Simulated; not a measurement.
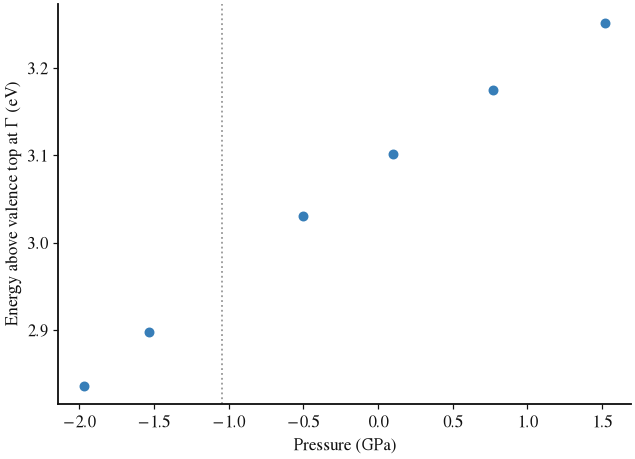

Lowest conduction level at Γ, counted from the valence-band top at Γ. One run is left out (dotted line).

System: antifluorite-type Na$_{2}$S, space group Fm-3m (No. 225), 3 atoms in the primitive cell. The cell is scaled uniformly. Computed with an electronic-structure code: r2SCAN, all-electron LAPW, no spin polarisation, no spin-orbit coupling, 7×7×7 k mesh.

```csv
pressure,Γ (eV),volume (Å³/atom)
−2.0 GPa,2.84,24.79
−1.5 GPa,2.90,24.32
−0.5 GPa,3.03,23.39
0.1 GPa,3.10,22.92
0.8 GPa,3.17,22.45
1.5 GPa,3.25,21.98
```

Q: Fill in the row for −1.0 GPa.

A: A fit through the other points gives 2.96 eV at Γ (a straight line). The run itself gives 2.96 eV, within 0.01 eV of the estimate.

Q: What is the pressure coefficient?

A: A straight line through the points has a slope of +119 at Γ (meV per GPa).

LDA, GGA and most meta-GGA functionals understate gaps.

Wall times with 3 atoms in the input: r2SCAN single point (6 runs), 2 to 2.2 s each on 2 threads of AMD EPYC 7R43 (Zen 3); r2SCAN band structure, 4.3 s on 2 threads of Arm Neoverse V2. Each time covers all that its run computed. The hosts were shared, and the program was a development build.
